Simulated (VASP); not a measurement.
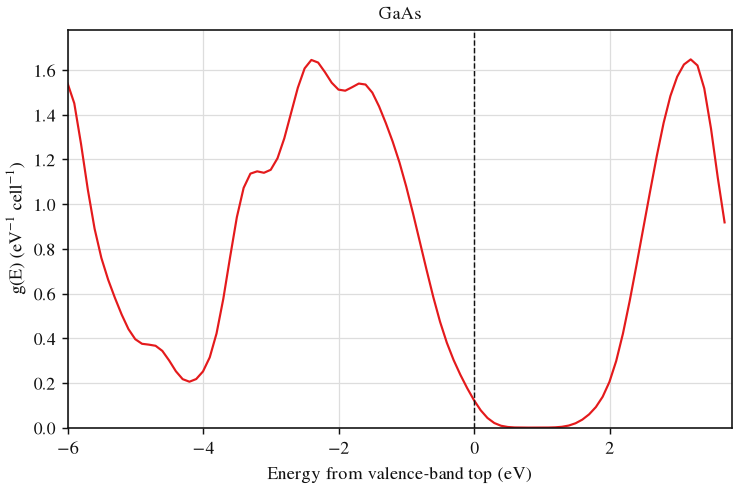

Density of states. Energies are counted from the top of the valence band. The DOS curve is built from the levels of the k mesh with Gaussians 0.55 eV wide, which also blur the band edges; ripples of that width can come from the mesh.

Calculation on zincblende GaAs, space group F-43m, 2 atoms in the primitive cell; cubic a = 5.663 Å.

Computed with VASP 6.6.1: TB-mBJ, VASP PAW PBE potentials, release 64 (Ga_d, As), no spin polarisation, no spin-orbit coupling, 10×10×10 k mesh, 520 eV cutoff, Gaussian smearing of 0.03 eV.

> Is there a gap at the Fermi level, and how wide?

There is a gap; over the k points computed it is 1.55 eV (direct to within 0.02 eV).

The PAW data sets were made with another functional. Spin-orbit coupling is left out, which matters for As. This is a model potential built to give gaps, with no total energy. The cell was derived from a database entry in an earlier step, so it needn't be the measured one.

Cost: the TB-mBJ band structure behind this (2 atoms in its input) needed 46 s (wall time) on 4 MPI ranks of Intel Xeon 6975P-C (Granite Rapids). The command was `mpirun -np 4 vasp_std > vasp.out`. The host was shared with other jobs.
